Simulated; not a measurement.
A series of calculations on ScF$_{3}$

### Relaxation

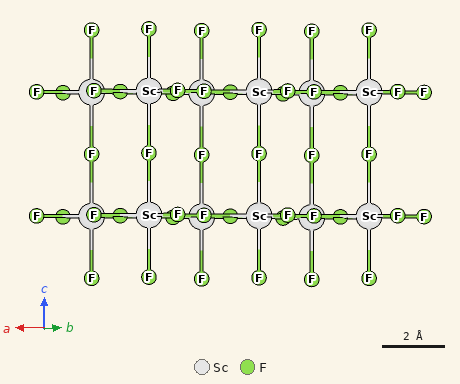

Crystalline ScF₃ (set up in Pm-3m), before the relaxation. Style: ball-and-stick. Shown: the cell of the calculation, repeated 2 × 1 × 1 with one cell outlined, from a free direction.

Level of theory: DFT r2SCAN, scalar-relativistic, plane waves, PAW.

The input:
```yaml
crystal:
  lattice:
    - [4.01245, 0.0, 0.0]
    - [0.0, 4.01245, 0.0]
    - [0.0, 0.0, 4.01245]
  atoms:
    - { symbol: Sc, position: [0.0, 0.0, 0.0] }
    - { symbol: F, position: [0.5, 0.0, 0.0] }
    - { symbol: F, position: [0.0, 0.5, 0.0] }
    - { symbol: F, position: [0.0, 0.0, 0.5] }
basis:
  ecutwfc: 500
kpoints:
  mp_grid: { grid: [6, 6, 6] }
hamiltonian:
  xc: r2scan
scf:
  occupations: { method: gaussian, width: 0.02 }
output:
  forces: true
  stress: true
  eigenvalues: true
  write_density: true
  write_potential: true
  elf: true
  volumetric_format: npy
relax:
  adjacent_minimum: "off"
  f_tol: 0.005
  max_steps: 80
  cell: { stress_tol: 0.05 }
```

Run as
```bash
dft run input.yaml --threads 1 --pin off --max-ram 2560MiB --backend cpu --events-out ev --progress --plain --runs-dir out
```

**Where does the relaxation end?**

After 2 accepted moves (3 points after the start) the energy has fallen by 0.9 meV per atom. All forces vanish by symmetry, so only the cell relaxes. Pressure: 1.35 GPa at the start and 0.00 GPa at the end. The SCF was repeated once at an unchanged geometry on a basis and grid sized afresh for the cell, which shifted the energy by 0.1 meV per atom at most. No atom moves by more than 0.005 Å relative to the cell. The volume changes by +1.3 %, with a = b = c 4.012 → 4.030 Å (+0.4 %). Some distances before and after: Sc1–F2 2.006 → 2.015 Å. The space group stays Pm-3m (No. 221).

History of the run:

| step | E − E(0), meV/atom | pressure, GPa | volume, Å³/atom | note |
| --- | --- | --- | --- | --- |
| 0 | 0.00 | 1.35 | 16.150 |  |
| 1 | -0.70 | 0.43 | 16.297 |  |
| 2 | -0.75 | 0.01 | 16.366 |  |
| 3 | -0.89 | 0.00 | 16.366 | same geometry, new basis |

### Relaxation

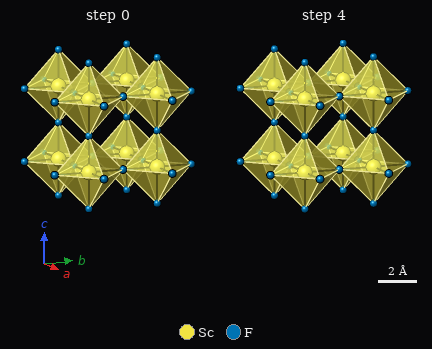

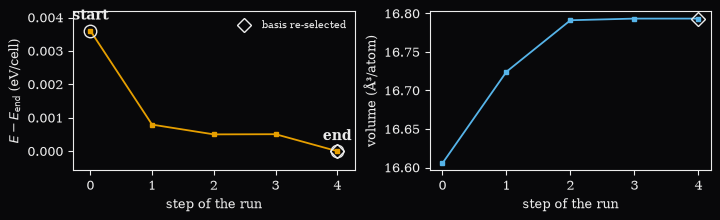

First and last geometry of a relaxation of crystalline ScF$_{3}$ (set up in P4/mmm), with the history of the run. The picture is a polyhedral view of the cell of the calculation, seen slightly off an axis.

Case: uniaxial strain along a of +3.0 %; b, c and atoms relaxed.

Theory: DFT r2SCAN, scalar-relativistic, plane waves, PAW. (plane-wave cutoff 500 eV; k-point mesh 6 × 6 × 6; occupations gaussian; smearing width 0.02 eV; no spin polarisation; cell relaxed at fixed a, angles; force threshold 0.008 eV/Å; at most 40 steps)

### What do the curves and the structures tell?

It converged. After 3 accepted moves (4 points after the start) the energy has fallen by 3.6 meV per cell of the calculation. All forces vanish by symmetry, so only the cell relaxes. The pressure goes from −1.11 to −2.20 GPa. The SCF was repeated once at an unchanged geometry on a basis and grid sized afresh for the cell, which shifted the energy by 0.5 meV per cell of the calculation at most. The atoms keep their places relative to the cell (all moves are under 0.005 Å). Cell: a unchanged at 4.151 Å, b = c 4.000 → 4.023 Å (+0.6 %). Volume +1.1 %. Some distances before and after: F–Sc 2.000 → 2.011 Å. The space group stays P4/mmm (No. 123). Cost: 65 s on 1 thread of Arm Neoverse N1, on a shared host, peak memory 0.49 GiB.

| step | E − E(0), meV/atom | pressure, GPa | volume, Å³/atom | note |
| --- | --- | --- | --- | --- |
| 0 | 0.00 | -1.11 | 16.606 |  |
| 1 | -0.70 | -1.81 | 16.724 |  |
| 2 | -0.78 | -2.19 | 16.791 |  |
| 3 | -0.77 | -2.20 | 16.793 |  |
| 4 | -0.90 | -2.20 | 16.793 | same geometry, new basis |

### Series

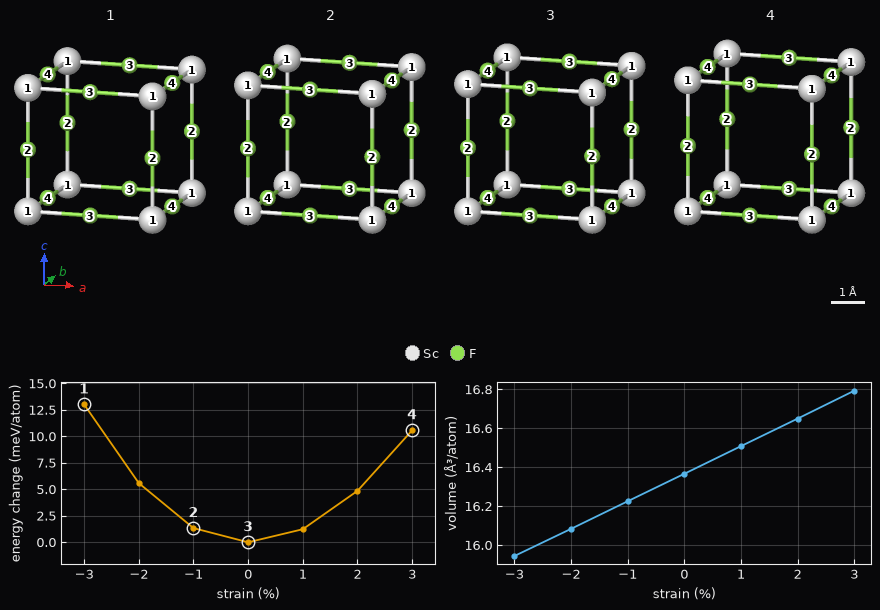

Members of a series of calculations on a crystal of ScF3 (set up in Pm-3m), marked on the first curve. The picture is a ball-and-stick view of the cell of the calculation, reduced to other axes, seen from a free direction. Lengths and directions refer to the drawn axes.

These are results of DFT r2SCAN, scalar-relativistic, plane waves, PAW, not measurements. Set-up: plane-wave cutoff 500 eV; k-point mesh 6 × 6 × 6; occupations gaussian; smearing width 0.02 eV; no spin polarisation.

Which kind of strain is it, and how does the structure respond?

Uniaxial strain along a; b, c and atoms relaxed. 1 (strain −3.0 %): energy change 13.0 meV/atom, volume 15.94 Å³ per atom. 2 (strain −1.0 %): energy change 1.3 meV/atom, volume 16.23 Å³ per atom. 3 (strain 0.0 %): energy change 0.0 meV/atom, volume 16.37 Å³ per atom. 4 (strain 3.0 %): energy change 10.6 meV/atom, volume 16.79 Å³ per atom. The rest compares 1 with 4. The drawn cell changes as follows: a = b 4.039 → 4.023 Å (−0.4 %), c 3.909 → 4.151 Å (+6.2 %); the volume changes by +5.3 %. Near-neighbour distances before and after: F–Sc 1.955 → 2.076 Å, F–Sc 2.019 → 2.011 Å.

### Scan

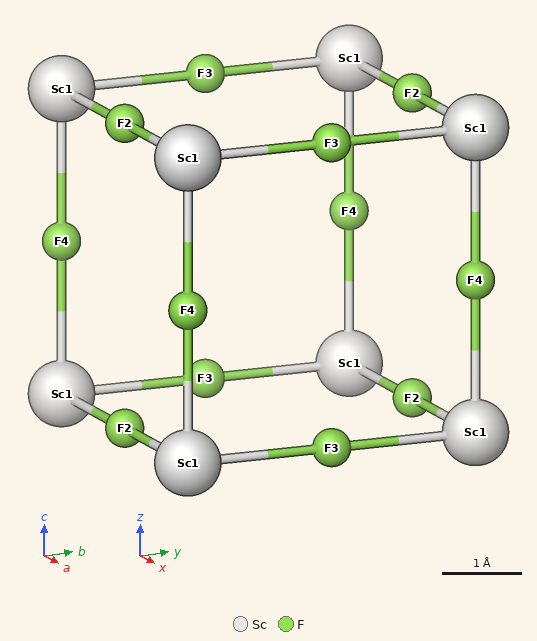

Energy scan for a crystal of ScF3 (Pm-3m), in which the ratio of the cell's length along [111] to its lengths across, counted as 1 for the reference, is changed at fixed volume (a trigonal path), with the atoms kept at their fractional coordinates. x, y and z are the Cartesian axes of the input. The picture shows the reference cell. A ball-and-stick model of the cell of the calculation, seen slightly off an axis.

These are results of an electronic-structure code, DFT LDA, scalar-relativistic, plane waves, PAW, not measurements. Settings: plane-wave cutoff 420 eV; k-point mesh 6 × 6 × 6; occupations gaussian; smearing width 0.05 eV; no spin polarisation. Energies (free energies at the smearing named) are counted from the cell as listed in its source, which wasn't relaxed.

```
Sc F
1.0
     4.01245    0.00000    0.00000
     0.00000    4.01245    0.00000
     0.00000    0.00000    4.01245
Sc F
1 3
Direct
  0.00000 0.00000 0.00000
  0.50000 0.00000 0.00000
  0.00000 0.50000 0.00000
  0.00000 0.00000 0.50000
```

Give the energy at each point (the relative ratio: 0.50, 0.60, 0.71, 0.85, 0.93, 1.00, 1.08, 1.20, 1.41, 1.70, 2.00).

| axial ratio over its reference value | ΔE (meV/atom) |
| --- | --- |
| 0.50 | 623 |
| 0.60 | 330 |
| 0.71 | 145 |
| 0.85 | 33 |
| 0.93 | 7 |
| 1.00 | 0 |
| 1.08 | 8 |
| 1.20 | 50 |
| 1.41 | 215 |
| 1.70 | 649 |
| 2.00 | 1330 |

The lowest computed point lies at the relative ratio 1.00 (0 meV/atom). The end points stand at 623 meV/atom (0.50) and 1330 meV/atom (2.00). The unrelaxed reference is under a pressure of −3.0 GPa. The distortion takes the space group from Pm-3m to R-3m. At the relative ratio 2.00 the cell of the drawing goes a 4.012 → 4.504 Å, b 4.012 → 4.504 Å, c 4.012 → 4.504 Å, α 90.0° → 60.0°, β 90.0° → 60.0°, γ 90.0° → 60.0°.

The computed profile:

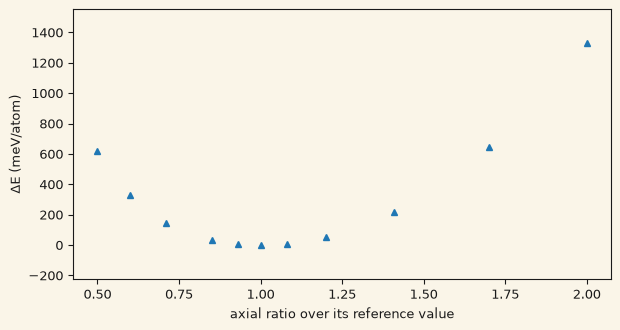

### Scan

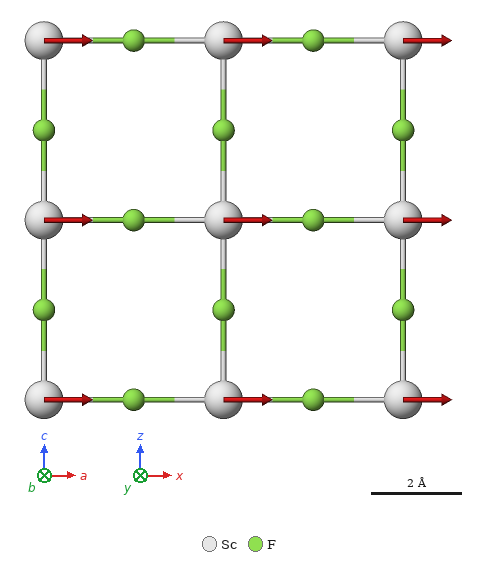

Energy scan for crystalline ScF₃ (Pm-3m), in which the whole Sc sublattice is shifted rigidly, along Cartesian [1 0 0], all else fixed. The picture shows the reference cell. The red arrows give the direction of positive displacement. Style: ball-and-stick. Shown: the cell of the calculation, repeated 2 × 2 × 2 with one cell outlined, along the b axis.

Theory: DFT LDA, scalar-relativistic, plane waves, PAW. Set-up: plane-wave cutoff 420 eV; k-point mesh 6 × 6 × 6; occupations gaussian; smearing width 0.05 eV; no spin polarisation. Energies (free energies at the smearing named) are counted from the cell as listed in its source, which wasn't relaxed.

Input file:
```yaml
crystal:
  lattice:
    - [4.01245, 0.0, 0.0]
    - [0.0, 4.01245, 0.0]
    - [0.0, 0.0, 4.01245]
  atoms:
    - { symbol: Sc, position: [0.0, 0.0, 0.0] }
    - { symbol: F, position: [0.5, 0.0, 0.0] }
    - { symbol: F, position: [0.0, 0.5, 0.0] }
    - { symbol: F, position: [0.0, 0.0, 0.5] }
basis:
  ecutwfc: 420
kpoints:
  mp_grid: { grid: [6, 6, 6] }
hamiltonian:
  xc: lda
scf:
  occupations: { method: gaussian, width: 0.05 }
output:
  forces: true
  stress: true
  eigenvalues: true
```

Run as
```bash
dft run input.yaml --threads 1 --pin off --max-ram 2560MiB --backend cpu --events-out ev --progress --plain --runs-dir out
```

> Predict the energy profile (the displacement: −0.3000, −0.2250, −0.1500, −0.0750, 0.0000, 0.0375, 0.0750, 0.1125, 0.1500, 0.1875, 0.2250, 0.2625, 0.3000 Å).

```csv
displacement (Å),E − E(ref) (meV/cell)
−0.3000,587
−0.2250,279
−0.1500,108
−0.0750,25
0.0000,0
0.0375,6
0.0750,25
0.1125,57
0.1500,108
0.1875,180
0.2250,279
0.2625,412
0.3000,587
```

Points that are alike by symmetry were computed once.

Of the computed points the lowest is at the displacement 0.00 Å, 0 meV/cell. At the ends of the scan the energy is 587 meV/cell (−0.30 Å) and 587 meV/cell (0.30 Å). The curvature at zero is about 8.7 eV/Å² per cell. The well is symmetric. At the highest point the shortest interatomic distance is 1.71 Å, against 2.01 Å in the reference. The distortion takes the space group from Pm-3m to P4mm.

The computed profile (hollow markers are points alike by symmetry):

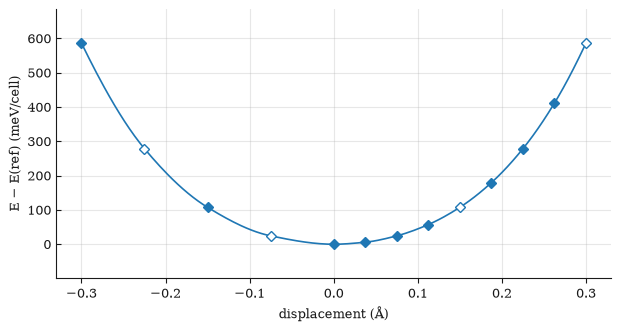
